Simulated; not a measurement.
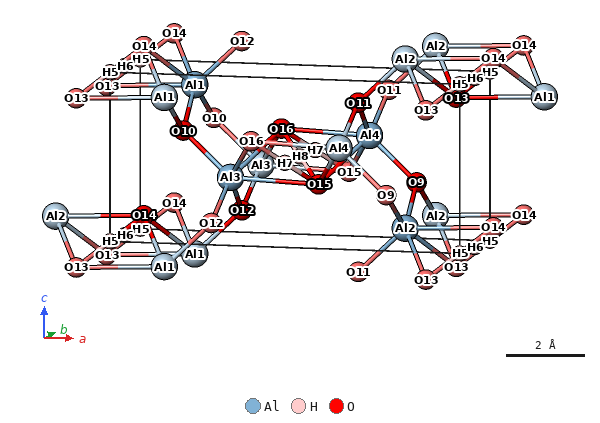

Figure 1. The structure (ball-and-stick view of the cell of the calculation, seen slightly off an axis; neighbours outside the cell are drawn fainter; atoms are numbered from 1 in the order of the input).

**Field-gradient calculation of AlHO2**

System: AlHO2 (Pnma, 16 atoms in the cell).
Method: DFT, r2SCAN, plane-wave PAW, default files, scalar-relativistic, frozen cores, no spin polarisation.

It belongs to a series of runs on one base structure; here: functional r2SCAN at the relaxed positions. Figures and captions count atoms from 1; the log counts them from 0 in places.

### Output
```
Engine: dft, x86_64-unknown-linux-gnu
Pseudopotentials: kind: paw
Pseudopotential: Al, paw, valence charge 3, recommended cutoff 500 eV (meta_gga), Al.paw
Pseudopotential: H, paw, valence charge 1, recommended cutoff 500 eV (meta_gga), H.paw
Pseudopotential: O, paw, valence charge 6, recommended cutoff 500 eV (meta_gga), O.paw
Functional definition: r2SCAN
  parameter k0 = 0.174
  parameter k1 = 0.065
  parameter a1 = 4.9479
  exchange = r2scan_x(k0 = k0, k1 = k1, a1 = a1)
  correlation = r2scan_c
Crystal: 16 atoms, lattice volume = 117.337 Å³
Basis set: ecut = 500 eV, 2961 PW (Γ), exchange–correlation on 288×96×144 points (64 copies of the dense FFT grid, shifted against one another)
Bands: 48, of which v1, the nominal top of the filled ones, is band 32 counted from 1 (31 counted from 0)
Symmetry: 8 space group operations
Space group: Pnma (ITA 62), of the structure as read, at distance tolerance 4.9e-5 Å
k-points: 30 of 120
Non-local potential: Al, projectors of the file, l = 0: 2, l = 1: 2, l = 2: 1
Non-local potential: H, projectors of the file, l = 0: 2, l = 1: 1
Non-local potential: O, projectors of the file, l = 0: 2, l = 1: 2, l = 2: 1
PAW form: soft (Blöchl's): semilocal exchange-correlation on the pseudo side does not see the compensation charge
PAW frozen core: Al, as the file was generated: the input asks for it (`frozen_core: stored`)
PAW frozen core: O, as the file was generated: the input asks for it (`frozen_core: stored`)
PAW one-centre angular grid: Al, 302 points (default); XC on 160 Gauss nodes
PAW one-centre angular grid: H, 302 points (default); XC on 160 Gauss nodes
PAW one-centre angular grid: O, 302 points (default); XC on 160 Gauss nodes
Initial density: superposition of atomic densities (neutral atoms: chi_scale 0, normalization atom), corrected by the library's trained network
Initial wavefunctions: pseudopotential atomic-orbital guess
Functional: x = r2scan, c = r2scan; τ floored in thin density (d = 2e-4 eV/Å³)
SCF iter   1: F=—  HF=-6782.153857 eV  |F-HF|=—  |Δ(HF+E_count)|=         —  Δρ=1.11e-2  dr2=1.12e-1  dr2_τ=1.08e0  ethr=1.77e-3  ⟨swp⟩=7.1  Hψ=7112  notcnv=0  defer=81
preconditioner: auto → Resta (q_TF=auto, 2.466 Å⁻¹)  ε∞=3.0  [insulator: Δε(μ)=6.199 eV  Ē_g=19.407 eV  σ=0.020 eV  W_gap=1.00  n_scr=26 (ndim 8)  ℏωp=27.4 eV  f_vac=0.038  D(μ)=0.00/eV (n_scr^D=0)  ε∞_Penn≈3.0]
SCF iter   2: F=—  HF=-6782.659649 eV  |F-HF|=—  |Δ(HF+E_count)|=   5.06e-1  Δρ=6.05e-3  dr2=2.47e-2  dr2_τ=2.18e-3  ethr=1.74e-4  ⟨swp⟩=3.0  Hψ=2943  notcnv=0  defer=323
SCF iter   3: F=—  HF=-6782.657473 eV  |F-HF|=—  |Δ(HF+E_count)|=   2.18e-3  Δρ=1.26e-3  dr2=1.08e-3  dr2_τ=1.77e-4  ethr=3.86e-5  ⟨swp⟩=2.0  Hψ=1932  notcnv=0  defer=323
SCF iter   4: F=—  HF=-6782.657533 eV  |F-HF|=—  |Δ(HF+E_count)|=   5.97e-5  Δρ=3.34e-4  dr2=9.13e-5  dr2_τ=1.61e-5  ethr=1.68e-6  ⟨swp⟩=2.0  Hψ=1918  notcnv=0  defer=323
SCF iter   5: F=—  HF=-6782.657538 eV  |F-HF|=—  |Δ(HF+E_count)|=   4.72e-6  Δρ=1.33e-4  dr2=1.25e-5  dr2_τ=2.34e-6  ethr=1.43e-7  ⟨swp⟩=2.0  Hψ=2044  notcnv=0  defer=323
SCF iter   6: F=—  HF=-6782.657539 eV  |F-HF|=—  |Δ(HF+E_count)|=   7.10e-7  Δρ=2.54e-5  dr2=4.79e-7  dr2_τ=4.98e-8  ethr=1.96e-8  ⟨swp⟩=2.6  Hψ=2199  notcnv=0  defer=323
SCF iter   7: F=-6782.657539 eV  HF=-6782.657539 eV  |F-HF|=3.33e-9  |Δ(HF+E_count)|=   1.82e-7  Δρ=5.09e-6  dr2=1.92e-8  dr2_τ=1.96e-9  ethr=1.56e-10  ⟨swp⟩=13.7  Hψ=8504  notcnv=0
SCF 1 converged in 7 iterations: F = -6782.657539 eV  dr2 = 1.92e-8
  greatest PAW one-centre occupation: 0.876 electrons in one spin orbital (limit 2), on the O atom at site 13 (counted from 0), in its partial waves of l = 0
```

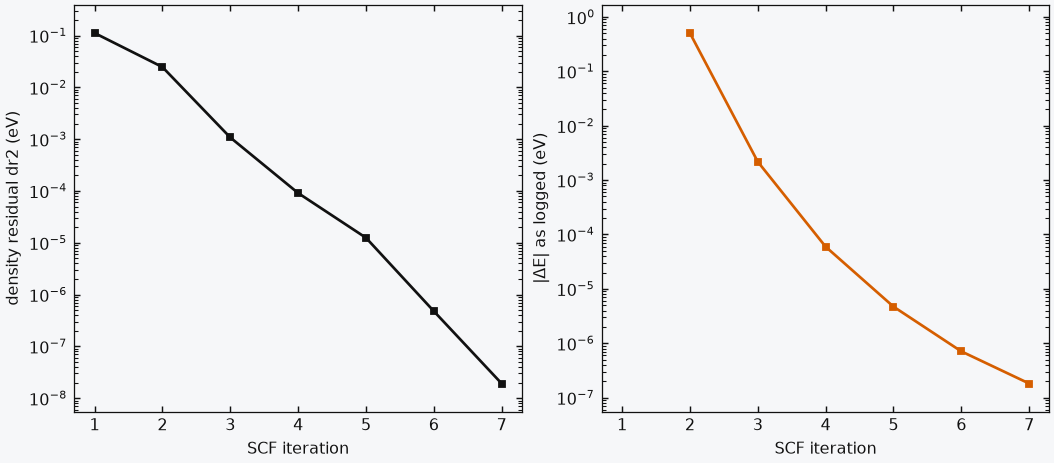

Figure 2. Convergence of the self-consistent field: density residual dr2 and size of the energy change against the SCF iteration. The residual falls at every step.

```
SCF converged after 7 iterations
Free energy (F): -6782.657539 eV
Harris-Foulkes:  -6782.657539 eV  (|F-HF|=3.33e-9)
Internal energy: -6782.657539 eV  (E = F + TS)
E sigma→0 (E₀):  -6782.657539 eV
Fermi energy:    8.986466 eV
--- Per-component energies (eV) ---
  E_band       = -104.021191
  E_kinetic    = 1622.954769
  E_local      = -3118.596906  (includes V_loc(G=0)·N_el)
  E_nonlocal   = 424.964798
  E_hartree    = 1136.795201
  E_xc         = -789.468493
  E_vxc        = -1051.261427  (∫ρ·V_xc dr)
  E_paw        = -3182.027783  (= ΣΔE_a)
  E_vpaw       = -321.135870  (= ΣTr[D̂ρ^β])
  E_aug_tail   = 0.006871  (compensation charges beyond the density's cutoff)
  E_vtau       = 65.457810  (kinetic-family band-sum trace: ∫τ·v_τ [+ j·A + Jᵃ·Aᵃ] dr)
  E_ewald      = -2877.285996
  E_smearing   = -0.000000  (= −TS)
  E_closure    = -0.000000  (closes the sum)
  Σ components = -6782.657539   (vs F -6782.657539, Δ=0.00e0)
--- Forces (eV/Å), atoms counted from 1 ---
  atom   1  Al     0.04791633     0.00000000     0.01089472
  atom   2  Al    -0.04791633     0.00000000    -0.01089472
  atom   3  Al    -0.04791633     0.00000000     0.01089472
  atom   4  Al     0.04791633     0.00000000    -0.01089472
  atom   5  H      0.00000000     0.00000000     0.00000000
  atom   6  H      0.00000000    -0.00000000     0.00000000
  atom   7  H      0.00000000     0.00000000     0.00000000
  atom   8  H      0.00000000    -0.00000000     0.00000000
  atom   9  O     -0.25511759     0.00000000    -0.15472440
  atom  10  O      0.25511759     0.00000000     0.15472440
  atom  11  O      0.25511759     0.00000000    -0.15472440
  atom  12  O     -0.25511759     0.00000000     0.15472440
  atom  13  O      0.17994038     0.00000000     0.41158287
  atom  14  O     -0.17994038     0.00000000    -0.41158287
  atom  15  O     -0.17994038     0.00000000     0.41158287
  atom  16  O      0.17994038     0.00000000    -0.41158287
  max |Σ_I F_I| component: 1.11e-16 eV/Å
--- Stress (GPa, compression-positive) ---
       31.113760       0.000000       0.000000
        0.000000      14.378694       0.000000
        0.000000       0.000000      30.625459
  P = ⅓ Tr σ = 25.3726 GPa (253.726 kbar)
--- PAW observables at the nuclei: V_zz in 10²¹ V/m², potentials from the cell's mean, atoms counted from 1 ---
  atom   1  Al V_zz =    +4.159181   η = 0.0211   by run symmetry: allowed   C_q = +14.7434 MHz
            electrostatic potential = -1228.876279 V   contact ρ = none
  atom   2  Al V_zz =    +4.159181   η = 0.0211   by run symmetry: allowed   C_q = +14.7434 MHz
            electrostatic potential = -1228.876279 V   contact ρ = none
  atom   3  Al V_zz =    +4.159181   η = 0.0211   by run symmetry: allowed   C_q = +14.7434 MHz
            electrostatic potential = -1228.876279 V   contact ρ = none
  atom   4  Al V_zz =    +4.159181   η = 0.0211   by run symmetry: allowed   C_q = +14.7434 MHz
            electrostatic potential = -1228.876279 V   contact ρ = none
  atom   5  H  V_zz =    -0.859268   η = 0.6080   by run symmetry: allowed   C_q = -0.0594 MHz
            electrostatic potential = -38.937783 V   contact ρ = none
  atom   6  H  V_zz =    -0.859268   η = 0.6080   by run symmetry: allowed   C_q = -0.0594 MHz
            electrostatic potential = -38.937783 V   contact ρ = none
  atom   7  H  V_zz =    -0.859268   η = 0.6080   by run symmetry: allowed   C_q = -0.0594 MHz
            electrostatic potential = -38.937783 V   contact ρ = none
  atom   8  H  V_zz =    -0.859268   η = 0.6080   by run symmetry: allowed   C_q = -0.0594 MHz
            electrostatic potential = -38.937783 V   contact ρ = none
  atom   9  O  V_zz =    -4.760479   η = 0.5761   by run symmetry: allowed   C_q = +2.9445 MHz
            electrostatic potential = -623.557852 V   contact ρ = none
  atom  10  O  V_zz =    -4.760479   η = 0.5761   by run symmetry: allowed   C_q = +2.9445 MHz
            electrostatic potential = -623.557852 V   contact ρ = none
  atom  11  O  V_zz =    -4.760479   η = 0.5761   by run symmetry: allowed   C_q = +2.9445 MHz
            electrostatic potential = -623.557852 V   contact ρ = none
  atom  12  O  V_zz =    -4.760479   η = 0.5761   by run symmetry: allowed   C_q = +2.9445 MHz
            electrostatic potential = -623.557852 V   contact ρ = none
  atom  13  O  V_zz =    -6.775425   η = 0.0897   by run symmetry: allowed   C_q = +4.1907 MHz
            electrostatic potential = -623.010472 V   contact ρ = none
  atom  14  O  V_zz =    -6.775425   η = 0.0897   by run symmetry: allowed   C_q = +4.1907 MHz
            electrostatic potential = -623.010472 V   contact ρ = none
  atom  15  O  V_zz =    -6.775425   η = 0.0897   by run symmetry: allowed   C_q = +4.1907 MHz
            electrostatic potential = -623.010472 V   contact ρ = none
  atom  16  O  V_zz =    -6.775425   η = 0.0897   by run symmetry: allowed   C_q = +4.1907 MHz
            electrostatic potential = -623.010472 V   contact ρ = none
--- Band table (eV; the first three rows and the last of 30) ---
  k-point 0: bands = ["-16.5066", "-16.2635", "-14.1633", "-13.3379", "-12.6802", "-12.5972", "-12.0885", "-11.5789", "-1.1170", "-1.0942", "-1.0865", "-0.1694", "0.1725", "0.2929", "0.7900", "1.7246", "2.1958", "2.3686", "2.6649", "2.7553", "3.1354", "3.3197", "3.6065", "3.6230", "4.3826", "4.5519", "4.6447", "4.7265", "4.8608", "5.3561", "5.3736", "5.8883", "12.0833", "13.9863", "14.6012", "14.7777", "15.9455", "16.4609", "16.7613", "17.6467", "19.0145", "19.0710", "19.2553", "19.7113", "19.7641", "20.2504", "20.4614", "20.5250"]
  k-point 1: bands = ["-16.4545", "-16.2566", "-14.0253", "-13.3220", "-12.7949", "-12.7178", "-12.1181", "-11.6543", "-1.2458", "-1.2319", "-0.8638", "0.0795", "0.1983", "0.2959", "0.7451", "1.3881", "2.2225", "2.8367", "2.8771", "3.0180", "3.1561", "3.3008", "3.5329", "3.5443", "4.4691", "4.6400", "4.6532", "4.7439", "4.8322", "4.8693", "5.4054", "5.7390", "12.5993", "14.0582", "14.7326", "14.8782", "15.6998", "15.9872", "16.8597", "17.3715", "18.1648", "19.0338", "19.7839", "19.7964", "20.1439", "20.2071", "20.2446", "20.3703"]
  k-point 2: bands = ["-16.3440", "-16.2676", "-13.6479", "-13.2362", "-13.1572", "-13.0170", "-12.0347", "-11.8388", "-1.4470", "-1.3866", "-0.5107", "0.2520", "0.2521", "0.2895", "1.0304", "1.1208", "2.2998", "3.0533", "3.2097", "3.2319", "3.3048", "3.3257", "3.3743", "3.8491", "3.9996", "4.6606", "4.6893", "4.6928", "4.7273", "4.7634", "5.3911", "5.4878", "13.5957", "14.1310", "14.9621", "15.0237", "15.4530", "15.5331", "16.3860", "16.4643", "18.1465", "18.7181", "19.8089", "19.9162", "20.1130", "20.1177", "20.5661", "20.7261"]
  k-point 29: bands = ["-13.9013", "-13.9013", "-13.8863", "-13.8863", "-12.5921", "-12.5921", "-12.5702", "-12.5702", "-2.4648", "-2.4648", "-2.3166", "-2.3166", "-0.1144", "-0.1144", "0.0350", "0.0350", "1.7343", "1.7343", "1.9376", "1.9376", "3.2507", "3.2507", "3.7295", "3.7295", "4.0761", "4.0761", "4.1967", "4.1967", "5.0301", "5.0301", "5.3329", "5.3329", "14.9726", "14.9726", "15.5296", "15.5296", "17.2292", "17.2292", "17.5314", "17.5314", "18.7580", "18.7580", "19.2796", "19.2796", "19.3289", "19.3289", "19.6438", "19.6438"]
--- Löwdin populations: 16 sites ---
  site symbol       q [e]
     0     Al      1.5726
     1     Al      1.5726
     2     Al      1.5726
     3     Al      1.5726
     4      H      0.6883
     5      H      0.6883
     6      H      0.6883
     7      H      0.6883
     8      O      6.8875
     9      O      6.8875
    10      O      6.8875
    11      O      6.8875
    12      O      6.7087
    13      O      6.7087
    14      O      6.7087
    15      O      6.7087
  spilling = 0.008928 (of n_electrons = 64.000000)
```

### File populations.tsv
```
# site	symbol	l	j	q
# orbitals = lowdin
# n_electrons = 64.000000
# spilling = 0.008928
0	Al	0_3S	-	0.442341
0	Al	1_3P	-	1.130210
1	Al	0_3S	-	0.442341
1	Al	1_3P	-	1.130210
2	Al	0_3S	-	0.442341
2	Al	1_3P	-	1.130210
3	Al	0_3S	-	0.442341
3	Al	1_3P	-	1.130210
4	H	0_1S	-	0.688324
5	H	0_1S	-	0.688324
6	H	0_1S	-	0.688324
7	H	0_1S	-	0.688324
8	O	0_2S	-	1.603640
8	O	1_2P	-	5.283903
9	O	0_2S	-	1.603640
9	O	1_2P	-	5.283903
10	O	0_2S	-	1.603640
10	O	1_2P	-	5.283903
11	O	0_2S	-	1.603640
11	O	1_2P	-	5.283903
12	O	0_2S	-	1.697444
12	O	1_2P	-	5.011283
13	O	0_2S	-	1.697444
13	O	1_2P	-	5.011283
14	O	0_2S	-	1.697444
14	O	1_2P	-	5.011283
15	O	0_2S	-	1.697444
15	O	1_2P	-	5.011283
```

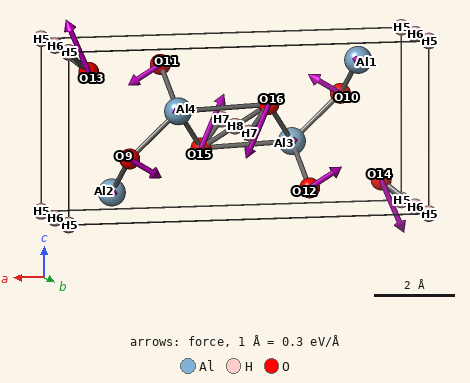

Figure 3. Forces on the atoms as pink arrows (ball-and-stick view of the cell of the calculation, seen at an oblique angle; atoms are numbered from 1 in the order of the input). The largest act on O13, O14, O15, O16 (0.45 eV/Å); O9, O10, O11, O12 (0.30 eV/Å). The geometry is not a stationary point of this energy.

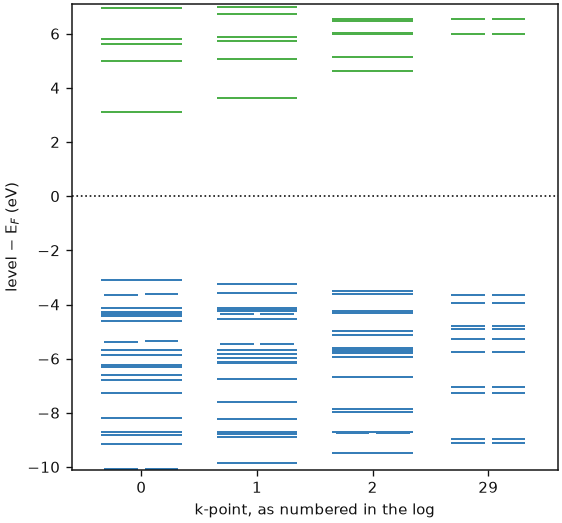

Figure 4. Kohn–Sham levels near the Fermi level (dotted) at the few k-points that the log prints; levels within 0.02 eV of each other stand side by side. Among these points the highest filled and lowest empty levels are 6.19 eV apart, which is the gap on the mesh.

This output came from the following input.

### The input
```yaml
crystal:
  lattice:
    - [9.39, 0.0, 0.0]
    - [0.0, 2.84, 0.0]
    - [0.0, 0.0, 4.4]
  atoms:
    - { symbol: Al, position: [0.1771106839, 0.75, 0.8822704719] }
    - { symbol: Al, position: [0.8228893161, 0.25, 0.1177295281] }
    - { symbol: Al, position: [0.3228893161, 0.25, 0.3822704719] }
    - { symbol: Al, position: [0.6771106839, 0.75, 0.6177295281] }
    - { symbol: H, position: [0.0, 0.0, 0.0] }
    - { symbol: H, position: [0.0, 0.5, 0.0] }
    - { symbol: H, position: [0.5, 0.0, 0.5] }
    - { symbol: H, position: [0.5, 0.5, 0.5] }
    - { symbol: O, position: [0.8117357987, 0.75, 0.3502020485] }
    - { symbol: O, position: [0.1882642013, 0.25, 0.6497979515] }
    - { symbol: O, position: [0.6882642013, 0.25, 0.8502020485] }
    - { symbol: O, position: [0.3117357987, 0.75, 0.1497979515] }
    - { symbol: O, position: [0.925134541, 0.75, 0.8592907317] }
    - { symbol: O, position: [0.074865459, 0.25, 0.1407092683] }
    - { symbol: O, position: [0.574865459, 0.25, 0.3592907317] }
    - { symbol: O, position: [0.425134541, 0.75, 0.6407092683] }
kpoints:
  mp_grid: { grid: [3, 8, 5] }
scf:
  occupations: { method: fermi_dirac, width: 0.02 }
hamiltonian:
  xc: r2scan
  pseudopotentials: { kind: paw, frozen_core: stored }
output:
  forces: true
  stress: true
  populations: true
  efg:
    quadrupole_moments_barn: { Al: 0.1466, H: 0.00285783, O: -0.02558 }
```

Launch command:
```bash
dft run input.yaml --threads 1 --pin off --max-ram 3072MiB --backend cpu --events-out ev --progress --plain --runs-dir out
```

### Key numbers

```csv
quantity,value
outcome,converged
space group (tolerance 0.01 Å),Pnma (62)
electrons treated,64
free energy,−6782.6575 eV
Fermi energy,8.986 eV
gap on the k-point mesh,6.19 eV
pressure,25.37 GPa
field gradient V_zz (10²¹ V/m²),"Al 4.16, Al 4.16, Al 4.16, Al 4.16, H −0.86, H −0.86, H −0.86, H −0.86 (the first 8 of 16 sites)"
"largest force (length of the vector), held atoms and coordinates included",0.449 eV/Å
hardware,"1 thread of Intel Xeon (Sapphire Rapids), 64 GiB of memory available, shared host"
wall time,19 s
peak memory,0.74 GiB
```

The source structure is a doubtful database entry.
